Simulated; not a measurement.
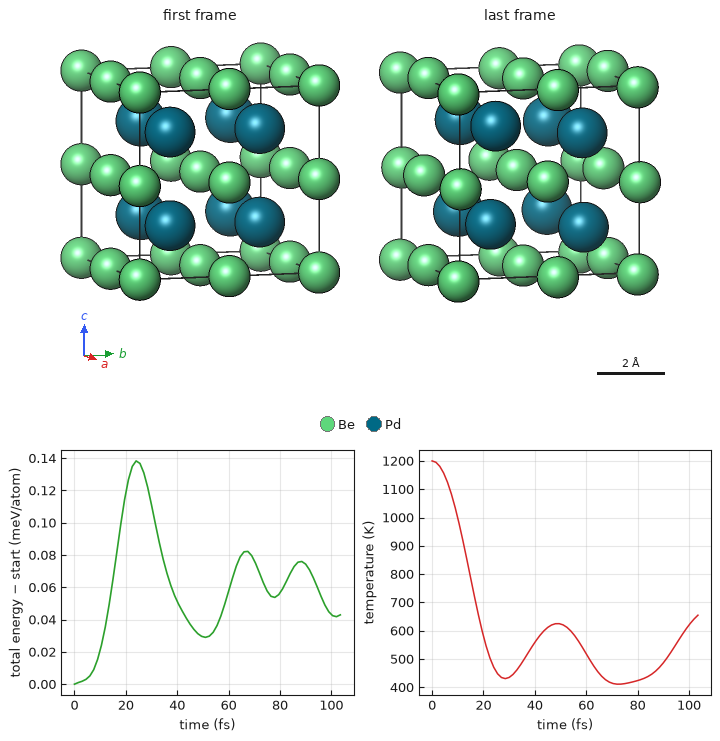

A Born-Oppenheimer molecular dynamics run of a 16-atom cell of BePd (set up in Pm-3m), 104 fs long. A spheres-only model of the simulation cell, seen slightly off an axis.

Computed with DFT PBEsol, scalar-relativistic, plane waves, PAW. Settings: plane-wave cutoff 420 eV; k-point mesh 2 × 2 × 2; Fermi-Dirac smearing 0.103 eV; volume 1.04 times that of the reference crystal; constant energy (NVE); velocities drawn for 1200 K; time step 1.5 fs.

How well is the energy conserved, and can the run be trusted?

The total energy stays between 0 and 0.14 meV per atom of its start. A straight-line fit has a slope that amounts to +0.0061 meV per atom over 104 fs (under 0.1 % of the mean kinetic energy), and the ripple about it is 0.1 % of the kinetic energy's fluctuation. With a drift under 2 % and a ripple under 7 %, the integration is accurate. Over the second half the temperature averages 498 K (spread ±77 K). The first frame carries almost no forces, so kinetic energy first flows into potential energy: the temperature drops from 1200 to 431 K within 28 fs, and without a thermostat its mean stays below the start. The potential energy in the second half lies on average 85.1 meV per atom above the first frame. The mean pressure there is −4.1 GPa.

Limits of the set-up: the k-point mesh is coarse for a cell with partly filled bands.

The run took 2.8 min on 4 threads of Arm Neoverse N1 (shared host), peak memory 0.7 GiB.
